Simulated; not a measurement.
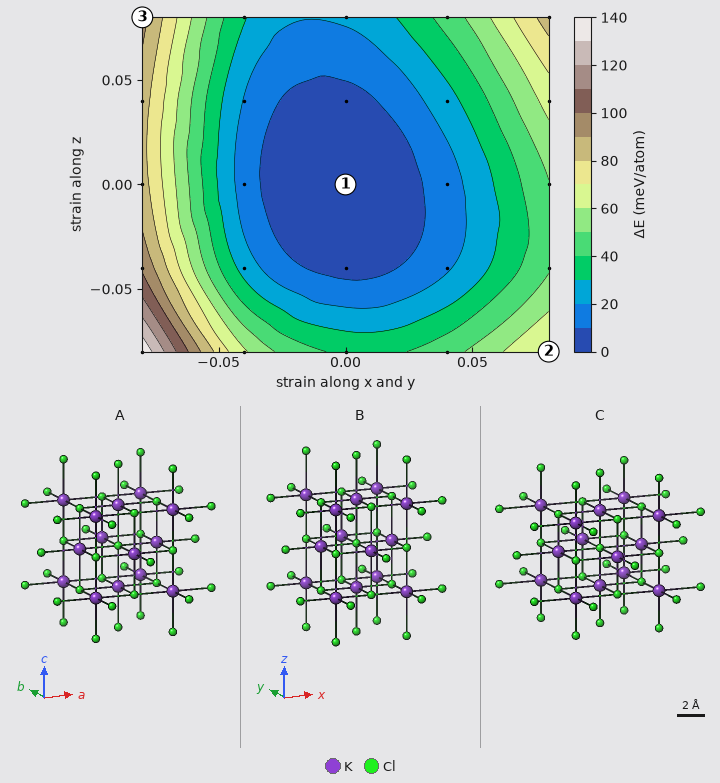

Solid KCl (Fm-3m): the cell is strained equally along x and y and separately along z, with the atoms kept at their fractional coordinates. x, y and z are the Cartesian axes of the input. The map is interpolated between the computed points (dots). The frames are shuffled; each belongs to one numbered point. The picture is a ball-and-stick view of the conventional cell (4 times the calculation's cell), seen slightly off an axis. Lengths and directions refer to the drawn axes.

These are results of DFT r2SCAN, scalar-relativistic, plane waves, PAW, not measurements. Settings: plane-wave cutoff 500 eV; k-point mesh 6 × 6 × 6; occupations gaussian; smearing width 0.05 eV; no spin polarisation. Energies (free energies at the smearing named) are counted from the cell as listed in its source, which wasn't relaxed.

**Which frame belongs to which numbered point?**

Point 1 is frame A, at (0.000, 0.000) and 0.0 meV/atom; 2 is frame C, at (0.080, −0.080) and 72.5 meV/atom; 3 is frame B, at (−0.080, 0.080) and 93.2 meV/atom. In pairs of (strain along x and y; strain along z): the lowest computed point lies at (0.000, 0.000) (0.0 meV/atom), the highest at (−0.080, −0.080) (137.4 meV/atom). The valley is tilted: raising the in-plane strain is made harder by raising the strain along z. Over the ranges scanned the energy rises more along the first axis, the in-plane strain. The pressure runs from −2.5 GPa at (0.080, 0.080) to 8.4 GPa at (−0.080, −0.080).

Run times: 25 of the runs behind this (r2SCAN single point; inputs of 2 atoms) needed 2.4 to 6.6 s of wall time each (median 5.2 s), on one thread of Arm Neoverse V1. Launch command: `dft run input.yaml --threads 1 --pin off --max-ram 2560MiB --backend cpu --events-out ev --progress --plain --runs-dir out`. The hosts were shared, so the times are rough. The program was a development build.
